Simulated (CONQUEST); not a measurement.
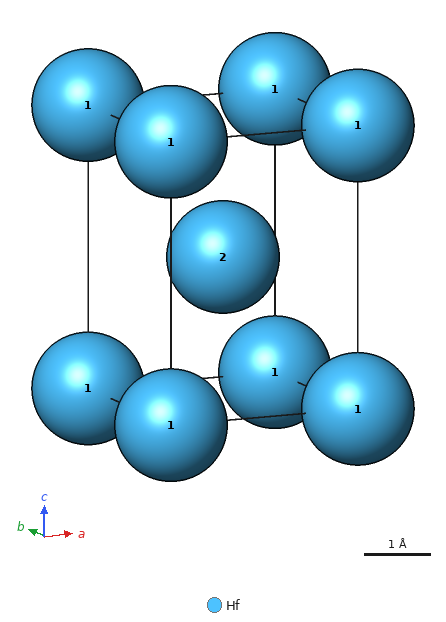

Figure 1. The input geometry (spheres-only view of the cell of the calculation, seen slightly off an axis; atoms are numbered from 1 in the order of the input).

**Run report: Hf, molecular dynamics (part 1 of 2)**

The run: molecular dynamics of Hf (Fm-3m, 2 atoms in the cell). Method and program: Kohn-Sham DFT of a periodic cell, BLYP, PseudoDojo NC PBEsol, no spin polarisation (CONQUEST 1.3).

The structure derives from an entry of the Crystallography Open Database.

### Input
```
IO.Title Hf
IO.Coordinates coords.dat
IO.FractionalAtomicCoords T
IO.Iprint 2
IO.Iprint_init 1
General.NumberOfSpecies 1
General.PseudopotentialType hamann
General.FunctionalType -106131
General.DifferentFunctional T
AtomMove.TypeOfRun md
Grid.GridCutoff 100
DM.SolutionMethod diagon
Diag.MPMesh T
Diag.GammaCentred F
Diag.MPMeshX 7
Diag.MPMeshY 7
Diag.MPMeshZ 5
Diag.kT 0.00099223
minE.SCTolerance 1e-5
SC.MaxIters 100
IO.AtomChargeOutput T
AtomMove.NumSteps 10
AtomMove.WriteExtXYZ T
AtomMove.OutputFreq 1
AtomMove.WriteXSF F
AtomMove.IonTemperature 300
AtomMove.Timestep 1
MD.Ensemble nvt
General.RNGSeed 47
MD.Thermostat svr
MD.tauT 100
%block ChemicalSpeciesLabel
1 178.490 Hf
%endblock
```

Machine: 1 thread of Intel Xeon (Sapphire Rapids), 192 GiB of memory available, shared host.

Command:
```bash
Conquest
```

### Log
```
Simulation cell dimensions:     5.9329 a0 x     5.9329 a0 x     8.3904 a0

      Atomic coordinates (a0)
         Atom         X         Y         Z  Species
            1    0.0000    0.0000    0.0000        1
            2    2.9664    2.9664    4.1952        1

         Monkhorst-Pack mesh:   7 x   7 x   5
         Monkhorst-Pack mesh shift:     0.000000   0.000000   0.000000
        This calculation includes non-local pseudopotentials,
         with a maximum core radius of      8.18838327

    Job title: Hf
    Job to be run: NVT MD run for    10 steps
      Initial ion temperature:   300.000K

    Ground state search:
      Support functions represented with PAO basis
      1:1 PAO to SF mapping
      Non-spin-polarised electrons
      Solving for the K matrix using diagonalisation
      Using Fermi-Dirac smearing

    Integration grid size:     32 x   32 x   40

    Integration grid spacing:  0.185 a0 x 0.185 a0 x 0.210 a0

    Number of species:  1
    --------------------------------------------------------
    |   #  mass (au)  Charge (e)  SF Rad (a0)  NSF  Label  |
    --------------------------------------------------------
    |   1    178.490      12.000        8.600   13  Hf     |
    --------------------------------------------------------
          SCF tolerance:                 0.00001000
          SCF iterations:               100

    LibXC version:  6. 2. 2
    Using the GGA functional Becke 88
    Using the GGA functional Lee, Yang & Parr

           radial cut-off to be used is taken to be max PAO cut-off radius for this species:    8.188383

           greatest ang. mom. for making density from PAOs:  2
    Minimum blocs/proc is      640. Maximum blocs/proc is      640
    set_atom_dens: In set_atomic_density, electrons :      24.000000000000
 matrix_size & matrix_size_padH =           26          26

    Screened ion int: energy:     -74.808647558938 Ha

    md_run: starting MD run with     10 steps
    init_md: MD ensemble is nvt
    init_vel: initial kinetic energy is     300.000 K
    init_thermo: starting
    init_thermo: Thermostat type: svr
    init_thermo: Extended system: F
    init_thermo:Target temperature        T_ext =     300.00
    init_thermo:Coupling time period      tau_T =     100.00
    init_baro:Barostat type:   none
    init_baro:Extended system: F
      PulayMixSC: Starting Pulay mixing, A_up =  0.500 A_dn =  0.500
      PulayMixSC: Spin non-polarised calculation.
          Harris-Foulkes Energy            :      -112.670074543475693 Ha
          Free Energy (E-TS)               :      -112.670354331034190 Ha
      PulayMixSC: Pulay iteration     1 residual:              0.19035E-02
          Harris-Foulkes Energy            :      -112.665672831815982 Ha
          Free Energy (E-TS)               :      -112.665983996372077 Ha
      PulayMixSC: Pulay iteration     2 residual:              0.78918E-03
          Harris-Foulkes Energy            :      -112.665290960476980 Ha
          Free Energy (E-TS)               :      -112.665627939522864 Ha
      PulayMixSC: Pulay iteration     3 residual:              0.16876E-03
          Harris-Foulkes Energy            :      -112.665306148788204 Ha
          Free Energy (E-TS)               :      -112.665641734088197 Ha
      PulayMixSC: Pulay iteration     4 residual:              0.46304E-05
      PulayMixSC: Reached SCF tolerance of  0.46304E-05 after      4 iterations
      | Number of electrons      =        24.000055
      | GS Energy as E-(1/2)TS   =      -112.665473941438194 Ha
      | Free Energy as E-TS      =      -112.665641734088197 Ha
      |* Harris-Foulkes energy   =      -112.665306148788204 Ha
      |* DFT total energy        =      -112.665306148698107 Ha

      force: Maximum force :        0.00000000(Ha/a0) on atom         1 in z direction
      force: Force Residual:        0.00000000 Ha/a0
      force: Total stress:         -6.91972189    -6.91972189    -5.67443855 GPa
      force: Average pressure:      6.50462744 GPa

      get_E_and_F: Change in energy during last step of electronic optimisation: -0.15188E-04

    MD step:      0 KE:         0.00285009 Ha IntEnergy:        -112.66530615 Ha TotalEnergy:        -112.66245606 Ha
    Ionic temperature       :    300.00000000 K
    write_md_data: starting

    md_run: iteration     1
    integrate_pt: first call
    update_pos_and_box: starting

    Screened ion int: energy:     -74.808640505743 Ha

      PulayMixSC: Starting Pulay mixing, A_up =  0.500 A_dn =  0.500
      PulayMixSC: Spin non-polarised calculation.
          Harris-Foulkes Energy            :      -112.665305869128574 Ha
          Free Energy (E-TS)               :      -112.665641555292424 Ha
      PulayMixSC: Pulay iteration     1 residual:              0.68468E-05
      PulayMixSC: reached SCF residual of  0.68468E-05 after      1 iterations
      | Number of electrons      =        24.000000
      | GS Energy as E-(1/2)TS   =      -112.665473712210499 Ha
      | Free Energy as E-TS      =      -112.665641555292424 Ha
      |* Harris-Foulkes energy   =      -112.665305869128574 Ha
      |* DFT total energy        =      -112.665305826049206 Ha

      force: Maximum force :        0.00002827(Ha/a0) on atom         1 in z direction
      force: Force Residual:        0.00003813 Ha/a0
      force: Total stress:         -6.96724710    -6.96320714    -5.78949234 GPa
      force: Average pressure:      6.57331553 GPa

      get_E_and_F: Change in energy during last step of electronic optimisation: -0.11267E+03
    integrate_pt: second call

    MD step:      1 KE:         0.00285003 Ha IntEnergy:        -112.66530587 Ha TotalEnergy:        -112.66245584 Ha
    Ionic temperature       :    299.99342180 K
    Maximum force:               0.00002827 Ha/a0
    Force Residual:              0.00003813 Ha/a0
    Energy change:               0.00000028 Ha
    Conserved quantity H'   :   -112.66245584 Ha
    Components of conserved quantity
    Kinetic energy          :      0.00285003 Ha
    Potential energy        :   -112.66530587 Ha
    SVR energy              :     -0.00004068 Ha

      Simulation cell dimensions:     5.9329 a0 x     5.9329 a0 x     8.3904 a0

      Atomic coordinates (a0)
         Atom         X         Y         Z  Species
            1    5.9305    5.9300    8.3894        1
            2    2.9689    2.9693    4.1961        1
    get_T_and_KE: KE:     0.002891 Ha
    get_T_and_KE: T:    304.274898 K
    get_P_and_stress:  P:     6.765295 GPa
    get_P_and_stress: PV:     0.000000 Ha
    write_md_data: starting

    md_run: iteration     2
    integrate_pt: first call
    update_pos_and_box: starting

    Screened ion int: energy:     -74.808619145048 Ha

      PulayMixSC: Starting Pulay mixing, A_up =  0.500 A_dn =  0.500
      PulayMixSC: Spin non-polarised calculation.
          Harris-Foulkes Energy            :      -112.665302235358155 Ha
          Free Energy (E-TS)               :      -112.665638027368303 Ha
      PulayMixSC: Pulay iteration     1 residual:              0.62847E-05
      PulayMixSC: reached SCF residual of  0.62847E-05 after      1 iterations
      | Number of electrons      =        24.000000
      | GS Energy as E-(1/2)TS   =      -112.665470131363236 Ha
      | Free Energy as E-TS      =      -112.665638027368303 Ha
      |* Harris-Foulkes energy   =      -112.665302235358155 Ha
      |* DFT total energy        =      -112.665302218870664 Ha

      force: Maximum force :        0.00027305(Ha/a0) on atom         2 in z direction
      force: Force Residual:        0.00038589 Ha/a0
      force: Total stress:         -6.99644965    -6.98540863    -5.78615052 GPa
      force: Average pressure:      6.58933627 GPa

      get_E_and_F: Change in energy during last step of electronic optimisation: -0.11267E+03
    integrate_pt: second call

    MD step:      2 KE:         0.00288987 Ha IntEnergy:        -112.66530224 Ha TotalEnergy:        -112.66241237 Ha
    Ionic temperature       :    304.18726451 K
    Maximum force:               0.00027305 Ha/a0
    Force Residual:              0.00038589 Ha/a0
    Energy change:               0.00000363 Ha
    Conserved quantity H'   :   -112.66245304 Ha
    Components of conserved quantity
    Kinetic energy          :      0.00288987 Ha
    Potential energy        :   -112.66530224 Ha
    SVR energy              :     -0.00035907 Ha

      Simulation cell dimensions:     5.9329 a0 x     5.9329 a0 x     8.3904 a0

      Atomic coordinates (a0)
         Atom         X         Y         Z  Species
            1    5.9280    5.9271    8.3885        1
            2    2.9713    2.9722    4.1971        1
    get_T_and_KE: KE:     0.003208 Ha
    get_T_and_KE: T:    337.701227 K
    get_P_and_stress:  P:     6.802405 GPa
    get_P_and_stress: PV:     0.000000 Ha
    write_md_data: starting

    md_run: iteration     3
    integrate_pt: first call
    update_pos_and_box: starting

    Screened ion int: energy:     -74.808581161915 Ha

      PulayMixSC: Starting Pulay mixing, A_up =  0.500 A_dn =  0.500
      PulayMixSC: Spin non-polarised calculation.
          Harris-Foulkes Energy            :      -112.665297179428052 Ha
          Free Energy (E-TS)               :      -112.665633199140757 Ha
      PulayMixSC: Pulay iteration     1 residual:              0.82227E-05
      PulayMixSC: reached SCF residual of  0.82227E-05 after      1 iterations
      | Number of electrons      =        24.000000
      | GS Energy as E-(1/2)TS   =      -112.665465189284404 Ha
      | Free Energy as E-TS      =      -112.665633199140757 Ha
      |* Harris-Foulkes energy   =      -112.665297179428052 Ha
      |* DFT total energy        =      -112.665296961104673 Ha

      force: Maximum force :        0.00067842(Ha/a0) on atom         2 in z direction
      force: Force Residual:        0.00082915 Ha/a0
      force: Total stress:         -7.02451194    -7.03175041    -5.84162106 GPa
      force: Average pressure:      6.63262780 GPa

      get_E_and_F: Change in energy during last step of electronic optimisation: -0.11267E+03
    integrate_pt: second call

    MD step:      3 KE:         0.00320487 Ha IntEnergy:        -112.66529718 Ha TotalEnergy:        -112.66209231 Ha
    Ionic temperature       :    337.34464033 K
    Maximum force:               0.00067842 Ha/a0
    Force Residual:              0.00082915 Ha/a0
    Energy change:               0.00000506 Ha
    Conserved quantity H'   :   -112.66245137 Ha
    Components of conserved quantity
    Kinetic energy          :      0.00320487 Ha
    Potential energy        :   -112.66529718 Ha
    SVR energy              :     -0.00070354 Ha

      Simulation cell dimensions:     5.9329 a0 x     5.9329 a0 x     8.3904 a0

      Atomic coordinates (a0)
         Atom         X         Y         Z  Species
            1    5.9255    5.9241    8.3875        1
            2    2.9739    2.9753    4.1981        1
    get_T_and_KE: KE:     0.003549 Ha
    get_T_and_KE: T:    373.604063 K
    get_P_and_stress:  P:     6.868350 GPa
    get_P_and_stress: PV:     0.000000 Ha
    write_md_data: starting

    md_run: iteration     4
    integrate_pt: first call
    update_pos_and_box: starting

    Screened ion int: energy:     -74.808524104834 Ha

      PulayMixSC: Starting Pulay mixing, A_up =  0.500 A_dn =  0.500
      PulayMixSC: Spin non-polarised calculation.
          Harris-Foulkes Energy            :      -112.665289075461615 Ha
          Free Energy (E-TS)               :      -112.665625438128060 Ha
      PulayMixSC: Pulay iteration     1 residual:              0.89958E-05
      PulayMixSC: reached SCF residual of  0.89958E-05 after      1 iterations
      | Number of electrons      =        24.000000
      | GS Energy as E-(1/2)TS   =      -112.665457256794838 Ha
      | Free Energy as E-TS      =      -112.665625438128060 Ha
      |* Harris-Foulkes energy   =      -112.665289075461615 Ha
      |* DFT total energy        =      -112.665288695494695 Ha

      force: Maximum force :        0.00076581(Ha/a0) on atom         2 in z direction
      force: Force Residual:        0.00099376 Ha/a0
      force: Total stress:         -6.99763470    -7.01686797    -5.83632355 GPa
      force: Average pressure:      6.61694207 GPa

      get_E_and_F: Change in energy during last step of electronic optimisation: -0.11267E+03
    integrate_pt: second call

    MD step:      4 KE:         0.00354480 Ha IntEnergy:        -112.66528908 Ha TotalEnergy:        -112.66174428 Ha
    Ionic temperature       :    373.12492814 K
    Maximum force:               0.00076581 Ha/a0
    Force Residual:              0.00099376 Ha/a0
    Energy change:               0.00000810 Ha
    Conserved quantity H'   :   -112.66244782 Ha
    Components of conserved quantity
    Kinetic energy          :      0.00354480 Ha
    Potential energy        :   -112.66528908 Ha
    SVR energy              :     -0.00066306 Ha

      Simulation cell dimensions:     5.9329 a0 x     5.9329 a0 x     8.3904 a0

      Atomic coordinates (a0)
         Atom         X         Y         Z  Species
            1    5.9228    5.9209    8.3864        1
            2    2.9766    2.9785    4.1991        1
    get_T_and_KE: KE:     0.003504 Ha
    get_T_and_KE: T:    368.864191 K
    get_P_and_stress:  P:     6.849673 GPa
    get_P_and_stress: PV:     0.000000 Ha
    write_md_data: starting

    md_run: iteration     5
    integrate_pt: first call
    update_pos_and_box: starting

    Screened ion int: energy:     -74.808449976329 Ha

      PulayMixSC: Starting Pulay mixing, A_up =  0.500 A_dn =  0.500
      PulayMixSC: Spin non-polarised calculation.
          Harris-Foulkes Energy            :      -112.665279742312762 Ha
          Free Energy (E-TS)               :      -112.665616534354839 Ha
      PulayMixSC: Pulay iteration     1 residual:              0.14773E-04
          Harris-Foulkes Energy            :      -112.665279113596554 Ha
          Free Energy (E-TS)               :      -112.665615916401322 Ha
      PulayMixSC: Pulay iteration     2 residual:              0.59048E-05
      PulayMixSC: Reached SCF tolerance of  0.59048E-05 after      2 iterations
      | Number of electrons      =        24.000025
      | GS Energy as E-(1/2)TS   =      -112.665447514998931 Ha
      | Free Energy as E-TS      =      -112.665615916401322 Ha
      |* Harris-Foulkes energy   =      -112.665279113596554 Ha
      |* DFT total energy        =      -112.665278852476376 Ha

      force: Maximum force :        0.00076916(Ha/a0) on atom         1 in y direction
      force: Force Residual:        0.00103462 Ha/a0
      force: Total stress:         -6.97691343    -6.96748401    -5.81472620 GPa
      force: Average pressure:      6.58637455 GPa

      get_E_and_F: Change in energy during last step of electronic optimisation:  0.62872E-06
    integrate_pt: second call

    MD step:      5 KE:         0.00349855 Ha IntEnergy:        -112.66527911 Ha TotalEnergy:        -112.66178056 Ha
    Ionic temperature       :    368.25743238 K
    Maximum force:               0.00076916 Ha/a0
    Force Residual:              0.00103462 Ha/a0
    Energy change:               0.00000996 Ha
    Conserved quantity H'   :   -112.66244362 Ha
    Components of conserved quantity
    Kinetic energy          :      0.00349855 Ha
    Potential energy        :   -112.66527911 Ha
    SVR energy              :     -0.00060739 Ha

      Simulation cell dimensions:     5.9329 a0 x     5.9329 a0 x     8.3904 a0

      Atomic coordinates (a0)
         Atom         X         Y         Z  Species
            1    5.9201    5.9177    8.3854        1
            2    2.9792    2.9816    4.2002        1
    get_T_and_KE: KE:     0.003443 Ha
    get_T_and_KE: T:    362.397142 K
    get_P_and_stress:  P:     6.815025 GPa
    get_P_and_stress: PV:     0.000000 Ha
    write_md_data: starting

    md_run: iteration     6
    integrate_pt: first call
    update_pos_and_box: starting

    Screened ion int: energy:     -74.808359380670 Ha

      PulayMixSC: Starting Pulay mixing, A_up =  0.500 A_dn =  0.500
      PulayMixSC: Spin non-polarised calculation.
          Harris-Foulkes Energy            :      -112.665267375704971 Ha
          Free Energy (E-TS)               :      -112.665604706985192 Ha
      PulayMixSC: Pulay iteration     1 residual:              0.13263E-04
          Harris-Foulkes Energy            :      -112.665266931471251 Ha
          Free Energy (E-TS)               :      -112.665604275625839 Ha
      PulayMixSC: Pulay iteration     2 residual:              0.53306E-05
      PulayMixSC: Reached SCF tolerance of  0.53306E-05 after      2 iterations
      | Number of electrons      =        24.000025
      | GS Energy as E-(1/2)TS   =      -112.665435603548545 Ha
      | Free Energy as E-TS      =      -112.665604275625839 Ha
      |* Harris-Foulkes energy   =      -112.665266931471251 Ha
      |* DFT total energy        =      -112.665266739892914 Ha

      force: Maximum force :        0.00092501(Ha/a0) on atom         1 in y direction
      force: Force Residual:        0.00122016 Ha/a0
      force: Total stress:         -6.97664826    -6.99248255    -5.77755383 GPa
      force: Average pressure:      6.58222821 GPa

      get_E_and_F: Change in energy during last step of electronic optimisation:  0.44423E-06
    integrate_pt: second call

    MD step:      6 KE:         0.00343396 Ha IntEnergy:        -112.66526693 Ha TotalEnergy:        -112.66183297 Ha
    Ionic temperature       :    361.45839609 K
    Maximum force:               0.00092501 Ha/a0
    Force Residual:              0.00122016 Ha/a0
    Energy change:               0.00001218 Ha
    Conserved quantity H'   :   -112.66244036 Ha
    Components of conserved quantity
    Kinetic energy          :      0.00343396 Ha
    Potential energy        :   -112.66526693 Ha
    SVR energy              :     -0.00078298 Ha

      Simulation cell dimensions:     5.9329 a0 x     5.9329 a0 x     8.3904 a0
```
